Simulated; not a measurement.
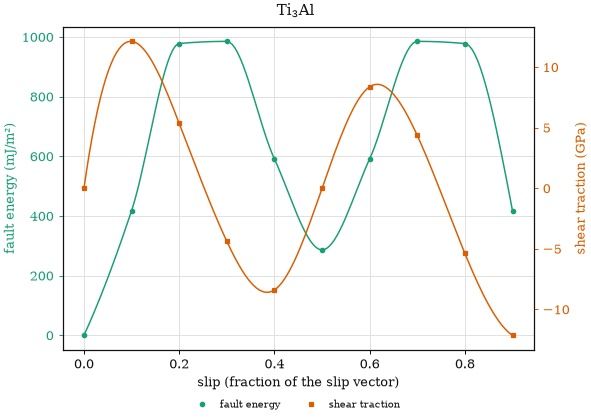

**Figure.** Fault energy and shear traction against slip for Ti₃Al, space group P6_3/mmc (No. 194).

The points at slip 0.6, 0.7, 0.8 and 0.9 follow from computed ones by symmetry.

The highest fault energy among the points, a lower bound to the barrier to rigid slip along this vector, is 986 mJ/m² at slip 0.3; a local minimum of 286 mJ/m² at slip 0.5 lies on this line, which needn't make it a metastable fault. The shear traction goes from 0.00 GPa at slip 0.0 to −12.14 GPa at 0.9, not monotonically, with a high of 12.14 GPa at 0.1. The spacing at cut is 2.3 Å.

How it was computed, with an electronic-structure code: rigid slide of a crystal across a plane by tilting cell vector c, one fault a cell, unrelaxed, by plane-wave density functional theory with PAW datasets, free energies less that of the undisturbed cell; scalar-relativistic. Level: PBEsol, no spin polarisation.

wave cutoff 420 eV; k mesh 8×8×5; occupations Gaussian; smearing width 0.15 eV; k shift (0, 0, 0) (mesh steps); start relaxed; height of the cut 0 (fraction of cell vector c); slip vector (1, 0) (multiples of cell vectors a and b).

Starting cell:
```
CELL_PARAMETERS angstrom
-2.84390 -4.92578 0.00000
2.84390 -4.92578 0.00000
0.00000 0.00000 9.21544
ATOMIC_POSITIONS crystal
Ti 0.16969 0.66062 0.62500
Ti 0.16969 0.66062 0.12500
Ti 0.33938 0.83031 0.87500
Ti 0.33938 0.83031 0.37500
Ti 0.16969 0.16969 0.62500
Ti 0.16969 0.16969 0.12500
Ti 0.83031 0.33938 0.87500
Ti 0.83031 0.33938 0.37500
Ti 0.66062 0.16969 0.62500
Ti 0.66062 0.16969 0.12500
Ti 0.83031 0.83031 0.87500
Ti 0.83031 0.83031 0.37500
Al 0.66667 0.66667 0.62500
Al 0.66667 0.66667 0.12500
Al 0.33333 0.33333 0.87500
Al 0.33333 0.33333 0.37500
```

Run times: 6 of the runs behind this (PBEsol single point; inputs of 16 atoms) needed 8.8 to 35 s of wall time each (median 33 s), on 2 threads of AMD EPYC 9R45 (Zen 5). Launch command: `dft run input.yaml --threads 2 --pin off --max-ram 5120MiB --backend cpu --events-out ev --progress --plain --runs-dir out`. The hosts were shared, and the program was a development build.
